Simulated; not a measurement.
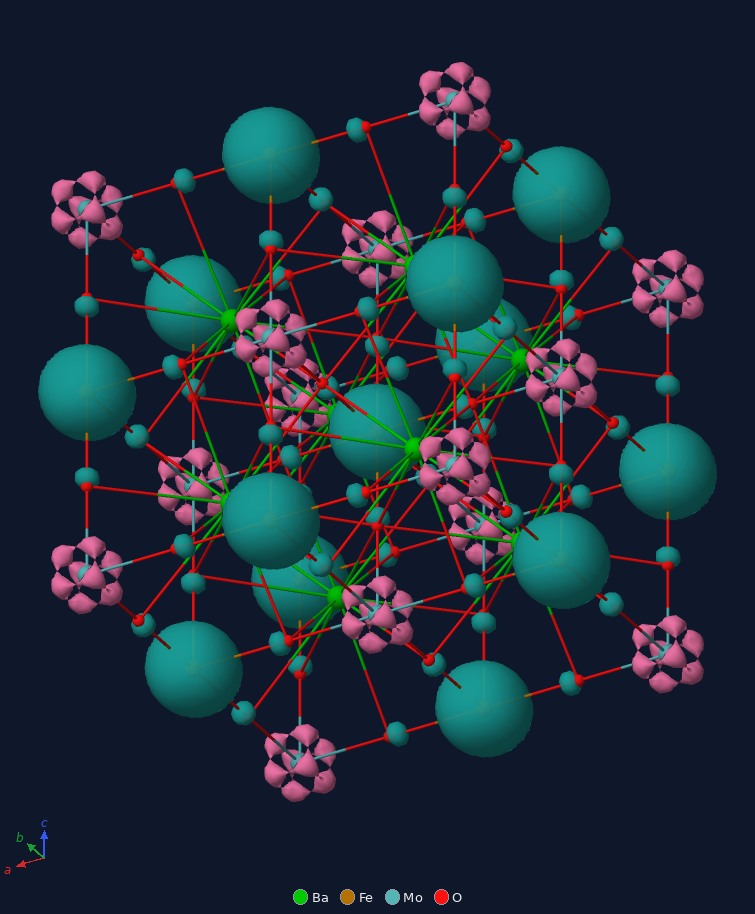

The picture shows: Ba$_{2}$FeMoO$_{6}$. Isosurfaces of the magnetisation density (up minus down) at +0.15 (teal) and −0.15 e/Å³ (pink), seen at an oblique angle. Sticks mark near contacts.

Space group Fm-3m; spin-polarised.

These are results of DFT r2SCAN, scalar-relativistic, plane waves, PAW, not measurements.

### Describe the spin distribution.

The largest spin moments sit on Fe: +3.7 μB (×4) in one cell of 40 atoms, with smaller moments on other sites: Mo (up to −0.28 μB) and O (up to +0.09 μB): parallel main moments, as the calculation's own cell holds one site of this kind. The cell of the calculation (10 atoms) carries 4.0 μB of net spin moment.

The r2SCAN single point behind this (10 atoms in its input) took 38 s on 2 threads of Intel Xeon Platinum 8488C (Sapphire Rapids), with a peak memory of 1.2 GiB. The host was shared, and the program was a development build.
